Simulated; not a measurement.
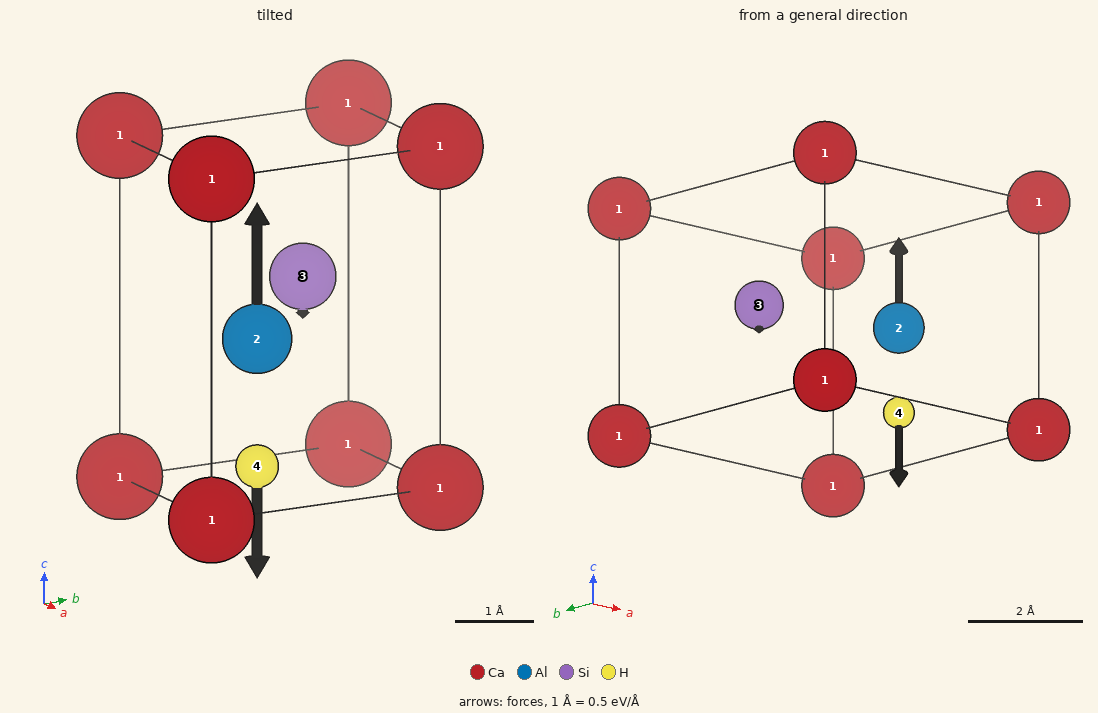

This spheres-only model is shown slightly off an axis and from a general direction. Lines trace the edges of the simulation cell. The arrows are the computed forces on the atoms.

System: CaAlSiH. Calculation details: DFT LDA, scalar-relativistic, plane waves, PAW; wavefunction cutoff 420 eV, 12×12×8 k-mesh, Gaussian smearing of 0.03 eV, no spin polarisation.

Q: Is the structure at a minimum of the energy?

A: No. The atoms still feel forces of up to about 0.68 eV/Å, far above a usual threshold of 0.01 to 0.03 eV/Å.

The structure comes from a structure listed in the Materials Project. The cell was then strained or its atoms displaced on purpose. It was run through an electronic-structure code as a DFT input.

Time and hardware: the LDA single point behind this (4 atoms in its input) took 13 s on one thread (processor not recorded). The program was a development build.
